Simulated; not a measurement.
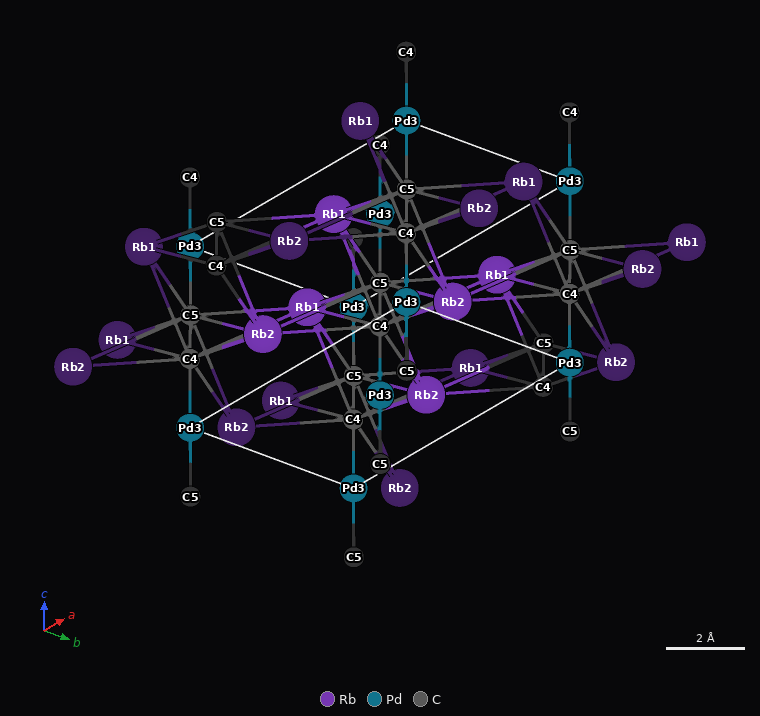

Figure 1. The input geometry (ball-and-stick view of the cell 2 times as large as that of the calculation, set on its symmetry axes, seen at an oblique angle; neighbours outside the cell are drawn fainter; atoms are numbered from 1 in the order of the input). An atom can appear more than once, as a periodic image.

Band-structure calculation of Rb2PdC2 (part 1 of 2)

The run: band-structure calculation of Rb2PdC2 (C2/m, 5 atoms in the cell). Method and program: DFT, HSE06, plane waves, PAW, no spin polarisation (unnamed code).

The structure derives from a Materials Project entry. The geometry comes from this level: r2SCAN (a point of a series of strains). It belongs to a series of runs on one base structure; here: uniaxial_y strain -4.3%. Figures and captions count atoms from 1; the log counts them from 0 in places.

## The input
```yaml
crystal:
  lattice:
    - [5.381952804, 0.0, 0.0]
    - [-2.690976402, 4.4590905404, 0.0]
    - [0.0, 0.0, 5.2739795888]
  atoms:
    - { symbol: Rb, position: [0.3362063987, 0.6724127975, 0.2828678238] }
    - { symbol: Rb, position: [0.6637936013, 0.3275872025, 0.7171321762] }
    - { symbol: Pd, position: [0.0, 0.0, 0.0] }
    - { symbol: C, position: [0.0011930424, 0.0023860848, 0.6194304611] }
    - { symbol: C, position: [-0.0011930424, -0.0023860848, 0.3805695389] }
kpoints:
  mp_grid: { grid: [6, 6, 4] }
  band_path:
    path:
      - [0.0, 0.0, 0.0]
      - [0.5, 0.0, 0.0]
      - [0.3333333333, 0.3333333333, 0.0]
      - [0.0, 0.0, 0.5]
      - [0.5, 0.0, 0.5]
      - [0.3333333333, 0.3333333333, 0.5]
      - [0.0, 0.5, 0.5]
    npoints: 1
hamiltonian:
  xc: hse06
scf:
  occupations: { method: fixed }
  n_extra_bands: 5
output:
  forces: true
  stress: true
  eigenvalues: true
  write_density: true
  write_potential: true
  elf: true
  volumetric_format: npy
```

Run on 4 threads of Intel Xeon (Granite Rapids), 32 GiB of memory available, shared host.

Command:
```bash
dft run input.yaml --threads 4 --pin off --max-ram 4608MiB --backend cpu --events-out ev --progress --plain --runs-dir out
```

## The program's output
```
Warning: output.stress: scf.convergence.dr2_threshold = 1e-7 eV (the SCF's general default) is looser than the 5e-10 eV advised for a printed stress (1e-10 eV for each atom of the cell: 5). What an SCF threshold leaves in a stress goes as its square root, and in the free energy as the threshold itself, and one threshold admits the most on a small cell: of the crystals measured, under no hybrid functional and no lock of the moments, on runs that ended without the residual-converged pass, on stresses that held no estimate of that error, the worst erred by over 100 MPa in a component at 1e-7 eV an atom and by under 5 at 1e-10. Set scf.convergence.dr2_threshold to 5e-10 eV or tighter. The threshold is an SCF's pass mark: one that does not reach it within its budget of iterations ends unconverged, or closes short of it on a stop that the run arms, and scf.convergence.dr2_threshold's page says what that costs each kind of run
Warning: output.stress: scf.exx.energy_threshold = 1e-6 eV is looser than the 5e-8 eV advised for a stress under a hybrid functional (1e-8 eV for each atom of the cell: 5). Every SCF of the exchange loop can meet its threshold on dr2 while the loop round them stops early: no threshold on dr2 bounds what that leaves in the stress. Set scf.exx.energy_threshold to 5e-8 eV or tighter. The threshold is the loop's pass mark: a loop that does not reach it within its budget of cycles ends unconverged, and scf.exx.energy_threshold's page has the law
scf.n_extra_bands = 5 over 22 filled bands (N_el = 44.0): the run solves 27 bands
Engine: dft, x86_64-unknown-linux-gnu
Pseudopotentials: kind: paw
Pseudopotential: Rb, paw, valence charge 9, recommended cutoff 420 eV (normal), Rb.paw
Pseudopotential: Pd, paw, valence charge 18, recommended cutoff 420 eV (normal), Pd.paw
Pseudopotential: C, paw, valence charge 4, recommended cutoff 420 eV (normal), C.paw
Functional definition: HSE06
  parameter a = 0.25
  parameter omega = 0.11/bohr
  exchange = pbe_x - a*pbe_x_sr(omega) + a*exact_x_sr(omega)
  correlation = pbe_c
davidson cushion auto → on  (no smearing: the cushion is to keep the highest requested band from converging to the state above it; pin scf.eigensolver.cushion to override)
Crystal: 5 atoms, lattice volume = 126.568 Å³
Basis set: ecut = 420 eV, 2495 PW (Γ), exchange–correlation on 72×72×72 points (8 copies of the dense FFT grid, shifted against one another)
Bands: 27, of which v1, the nominal top of the filled ones, is band 22 counted from 1 (21 counted from 0)
Symmetry: 4 space group operations
Space group: C2/m (ITA 12), of the structure as read, at distance tolerance 5.0e-5 Å
k-points: 47 of 144
Non-local potential: Rb, projectors of the file, l = 0: 3, l = 1: 2, l = 2: 2
Non-local potential: Pd, projectors of the file, l = 0: 2, l = 1: 2, l = 2: 2, l = 3: 1
Non-local potential: C, projectors of the file, l = 0: 2, l = 1: 2, l = 2: 1
PAW form: soft (Blöchl's): semilocal exchange-correlation on the pseudo side does not see the compensation charge
PAW frozen core: Rb, regenerated for the run's functional, and the local potential with it (the file was generated under x = pbe(κ = 0.804, μ = 0.2195149727645171), c = pbe(β = 0.06672455060314922))
PAW frozen core: Pd, regenerated for the run's functional, and the local potential with it (the file was generated under x = pbe(κ = 0.804, μ = 0.2195149727645171), c = pbe(β = 0.06672455060314922))
PAW frozen core: C, regenerated for the run's functional, and the local potential with it (the file was generated under x = pbe(κ = 0.804, μ = 0.2195149727645171), c = pbe(β = 0.06672455060314922))
PAW one-centre angular grid: Rb, 110 points (default); XC on 64 Gauss nodes
PAW one-centre angular grid: Pd, 590 points (default); XC on 64 Gauss nodes
PAW one-centre angular grid: C, 110 points (default); XC on 64 Gauss nodes
Initial density: superposition of atomic densities (neutral atoms: chi_scale 0, normalization atom), corrected by the library's trained network
Initial wavefunctions: pseudopotential atomic-orbital guess
Functional: x = pbe(κ = 0.804, μ = 0.2195149727645171), c = pbe(β = 0.06672455060314922), warm-up for x = pbe(κ = 0.804, μ = 0.2195149727645171) + 0.25 (exact − pbe) at short range (hse, ω = 0.20786987370883472 Å⁻¹), c = pbe(β = 0.06672455060314922); HSE06 as pw.x's `hse` composes it (authors' and Libxc's form: `xc: wpbeh`)
SCF iter   1: F=—  HF=-14009.219812 eV  |F-HF|=—  |Δ(HF+E_count)|=         —  Δρ=2.32e-3  dr2=7.52e-3  ethr=1.77e-3  ⟨swp⟩=10.0  Hψ=5999  notcnv=0
preconditioner: auto → none  [insulator: Δε(μ)=1.580 eV  Ē_g=10.190 eV  n_scr=20 (ndim 8)  ℏωp=18.7 eV  f_vac=0.115]
SCF iter   2: F=—  HF=-14009.224509 eV  |F-HF|=—  |Δ(HF+E_count)|=   4.70e-3  Δρ=2.97e-3  dr2=1.51e-2  ethr=1.71e-5  ⟨swp⟩=4.9  Hψ=4376  notcnv=0  defer=6
iter 3 solved again at ethr=5.83e-7 eV; its pass at ethr=1.71e-5 eV (dr2=2.57e-4 eV) is discarded
SCF iter   3: F=-14009.222357 eV  HF=-14009.222082 eV  |F-HF|=2.75e-4  |Δ(HF+E_count)|=   2.43e-3  Δρ=5.13e-4  dr2=2.59e-4  ethr=5.83e-7  ⟨swp⟩=3.7  Hψ=6456  notcnv=0  defer=2
SCF 1 stopped early in 3 iterations: F = -14009.222357 eV  dr2 = 2.59e-4
  greatest PAW one-centre occupation: 0.999 electrons in one spin orbital (limit 2), on the Pd atom at site 2 (counted from 0), in its partial waves of l = 0
Initial density: handed on by an earlier stage of this run
Initial wavefunctions: those handed on with the density
Functional: x = pbe(κ = 0.804, μ = 0.2195149727645171) + 0.25 (exact − pbe) at short range (hse, ω = 0.20786987370883472 Å⁻¹), c = pbe(β = 0.06672455060314922); HSE06 as pw.x's `hse` composes it (authors' and Libxc's form: `xc: wpbeh`)
Exchange kernel: α = 0.2500, screened, ω = 0.2079 Å⁻¹, Wigner–Seitz truncation, v(0) = 1046.6409 eV·Å³, q-mesh 6×6×4, nearest image of the exchange supercell L = 21.10 Å, pair-density grid 25×25×25, without the augmentation charges, whose exchange is taken in its separable form by FFT convolution over the k-point mesh (sized by the pseudopotential files, 32×30×36 at the most), smooth part of the exact exchange by density-matrix convolution
Frozen-core exchange: fock
SCF iter   1: F=—  HF=-14016.823050 eV  |F-HF|=—  |Δ(HF+E_count)|=         —  Δρ=9.16e-3  dr2=1.75e-1  ethr=5.88e-6  ⟨swp⟩=7.3  Hψ=6216  notcnv=0
preconditioner: auto → none  [insulator: Δε(μ)=2.659 eV  Ē_g=11.834 eV  n_scr=20 (ndim 8)  ℏωp=18.7 eV  f_vac=0.113]
SCF iter   2: F=—  HF=-14016.822668 eV  |F-HF|=—  |Δ(HF+E_count)|=   3.82e-4  Δρ=1.06e-2  dr2=1.92e-1  ethr=5.88e-6  ⟨swp⟩=5.5  Hψ=5220  notcnv=0  defer=1
SCF iter   3: F=—  HF=-14016.784444 eV  |F-HF|=—  |Δ(HF+E_count)|=   3.82e-2  Δρ=1.97e-3  dr2=4.26e-3  ethr=5.88e-6  ⟨swp⟩=5.0  Hψ=4456  notcnv=0
SCF iter   4: F=—  HF=-14016.795556 eV  |F-HF|=—  |Δ(HF+E_count)|=   1.11e-2  Δρ=9.48e-4  dr2=1.35e-3  ethr=5.88e-6  ⟨swp⟩=4.0  Hψ=3553  notcnv=0
SCF iter   5: F=—  HF=-14016.795249 eV  |F-HF|=—  |Δ(HF+E_count)|=   3.07e-4  Δρ=1.77e-4  dr2=3.48e-5  ethr=2.92e-6  ⟨swp⟩=3.1  Hψ=3139  notcnv=0
SCF iter   6: F=—  HF=-14016.795484 eV  |F-HF|=—  |Δ(HF+E_count)|=   2.35e-4  Δρ=1.75e-4  dr2=1.42e-5  ethr=3.16e-8  ⟨swp⟩=5.4  Hψ=4503  notcnv=0
SCF iter   7: F=-14016.795480 eV  HF=-14016.795480 eV  |F-HF|=2.50e-7  |Δ(HF+E_count)|=   4.01e-6  Δρ=3.42e-5  dr2=1.05e-6  ethr=3.14e-8  ⟨swp⟩=3.0  Hψ=2982  notcnv=0
SCF 2 stopped early in 7 iterations: F = -14016.795480 eV  dr2 = 1.05e-6
  Residual-converged pass: ⟨swp⟩=4.0  Hψ=4024  notcnv=0  max |occ|·‖R‖ = 6.6e-6 eV (tolerance 6.7e-6 eV)  dr2=1.05e-6  dr2_onsite=4.88e-8  max |Δocc| = 0.0e0
  greatest PAW one-centre occupation: 1.001 electrons in one spin orbital (limit 2), on the Pd atom at site 2 (counted from 0), in its partial waves of l = 0
hybrid outer 1: dexx = +1.413e-2 eV, tail = 4.43e-5 eV
Exchange kernel: α = 0.2500, screened, ω = 0.2079 Å⁻¹, Wigner–Seitz truncation, v(0) = 1046.6409 eV·Å³, q-mesh 6×6×4, nearest image of the exchange supercell L = 21.10 Å, pair-density grid 25×25×25, without the augmentation charges, whose exchange is taken in its separable form by FFT convolution over the k-point mesh (sized by the pseudopotential files, 32×30×36 at the most), smooth part of the exact exchange by density-matrix convolution
Frozen-core exchange: fock
SCF iter   1: F=—  HF=-14016.795767 eV  |F-HF|=—  |Δ(HF+E_count)|=         —  Δρ=8.59e-5  dr2=5.79e-6  ethr=5.03e-7  ⟨swp⟩=3.9  Hψ=3296  notcnv=0
preconditioner: auto → none  [insulator: Δε(μ)=2.485 eV  Ē_g=11.770 eV  n_scr=20 (ndim 8)  ℏωp=18.7 eV  f_vac=0.122]
SCF iter   2: F=—  HF=-14016.795766 eV  |F-HF|=—  |Δ(HF+E_count)|=   1.17e-6  Δρ=3.03e-5  dr2=3.22e-7  ethr=1.17e-8  ⟨swp⟩=3.8  Hψ=3391  notcnv=0
SCF iter   3: F=—  HF=-14016.795767 eV  |F-HF|=—  |Δ(HF+E_count)|=   5.90e-7  Δρ=5.40e-6  dr2=3.16e-8  ethr=5.21e-10  ⟨swp⟩=5.5  Hψ=4015  notcnv=0  defer=34
SCF iter   4: F=—  HF=-14016.795767 eV  |F-HF|=—  |Δ(HF+E_count)|=   7.56e-9  Δρ=1.20e-6  dr2=4.76e-9  ethr=4.98e-11  ⟨swp⟩=4.0  Hψ=3760  notcnv=0
SCF iter   5: F=-14016.795767 eV  HF=-14016.795767 eV  |F-HF|=3.66e-10  |Δ(HF+E_count)|=   2.04e-8  Δρ=1.49e-6  dr2=9.61e-10  ethr=6.29e-12  ⟨swp⟩=6.1  Hψ=4284  notcnv=0  defer=54
SCF 3 converged in 5 iterations: F = -14016.795767 eV  dr2 = 9.61e-10
  Residual-converged pass: ⟨swp⟩=3.0  Hψ=3165  notcnv=0  max |occ|·‖R‖ = 7.0e-7 eV (tolerance 7.0e-7 eV)  dr2=9.57e-10  dr2_onsite=9.67e-11  max |Δocc| = 0.0e0
```

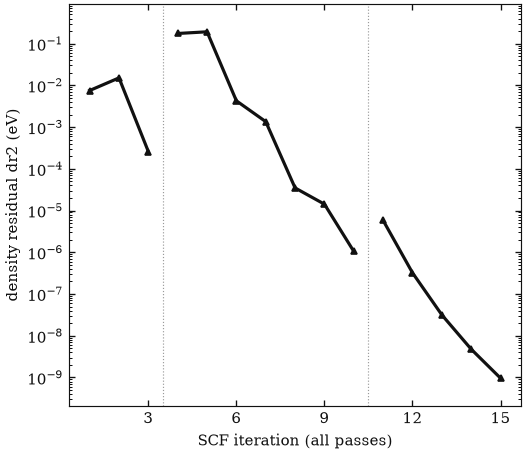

Figure 2. Convergence of the self-consistent field: density residual dr2 against the SCF iteration. The run starts with a semilocal functional; after that each stretch between dotted lines is one SCF of the hybrid functional between two exact rebuilds of the exchange operator by the outer loop. Early passes are stopped at a loose threshold. The passes take 3, 7 and 5 iterations.

```
hybrid outer 2: dexx = +1.314e-6 eV, tail = 4.25e-8 eV, Δε = 1.57e-3 eV (about 4.96e-5 eV left of the loop's levels), ΔF = 2.04e-3 eV/Å (tail 7.38e-4)
the search or the solves at the SCF's close seem to have found levels that the self-consistency loop had missed (the run counts 1). By its estimate they hold under 1e-12 electrons; where the run keeps them, the occupations were computed again with them
NSCF: frozen V_eff on 7 k-points
hybrid SCF converged: 2 outer / 12 inner (+3 warm-up), last move |dexx| = 1.31e-6 eV, tail = 4.25e-8 eV
Stability not checked: this state was not tested for a lower state beside it, because the functional holds exact exchange (a hybrid, or Hartree-Fock), whose exchange loop this test does not read (fock_operator; see scf.lower_state_search)
Free energy (F): -14016.795767 eV
Frozen-core exchange: fock
Harris-Foulkes:  -14016.795767 eV  (|F-HF|=3.66e-10)
Internal energy: -14016.795767 eV  (E = F + TS)
E sigma→0 (E₀):  -14016.795767 eV
Fermi energy:    5.111828 eV
--- Per-component energies (eV) ---
  E_band       = -585.705994
  E_kinetic    = 1079.355550
  E_local      = -4887.210991  (includes V_loc(G=0)·N_el)
  E_nonlocal   = 616.848706
  E_hartree    = 1857.050169
  E_xc         = -423.308209
  E_vxc        = -482.661226  (∫ρ·V_xc dr)
  E_exx        = -128.212969  (= α·E_x^exact, valence–valence)
  E_paw        = -9167.445232  (= ΣΔE_a)
  E_vpaw       = -369.712904  (= ΣTr[D̂ρ^β])
  E_aug_tail   = 0.000199  (compensation charges beyond the density's cutoff)
  E_ewald      = -2962.544409
  E_core_change = -1.328580  (= ΣΔE_core)
  E_smearing   = -0.000000  (= −TS)
  E_closure    = -0.000001  (closes the sum)
  Σ components = -14016.795767   (vs F -14016.795767, Δ=-1.82e-12)
--- Forces (eV/Å), atoms counted from 1 ---
  atom   1  Rb     0.00000000    -0.00761010    -0.01672498
  atom   2  Rb     0.00000000     0.00761010     0.01672498
  atom   3  Pd     0.00000000     0.00000000     0.00000000
  atom   4  C      0.00000000    -0.01365504    -0.52293238
  atom   5  C      0.00000000     0.01365504     0.52293238
  max |Σ_I F_I| component: 1.73e-18 eV/Å
--- Stress (GPa, compression-positive) ---
        1.298698       0.000000       0.000000
        0.000000       2.108315       0.113150
        0.000000       0.113150       0.524665
  P = ⅓ Tr σ = 1.3106 GPa (13.106 kbar)
--- Band table (eV; the first three rows and the last of 47) ---
  k-point 0: bands = ["-81.9594", "-46.6239", "-46.2426", "-46.2380", "-23.6076", "-23.5053", "-9.4507", "-6.7915", "-6.6691", "-6.6247", "-6.3870", "-6.3853", "-6.3554", "-0.3165", "-0.0336", "2.5975", "2.6238", "2.9450", "2.9518", "3.6259", "3.6393", "3.8707", "9.9472", "10.0802", "11.2801", "11.4082", "11.4739"]
```

The HSE06 single point behind this (5 atoms in its input) took 95 s of wall time on 4 threads of Intel Xeon 6975P-C (Granite Rapids). The machine was shared with other jobs. The unnamed code was a development build.
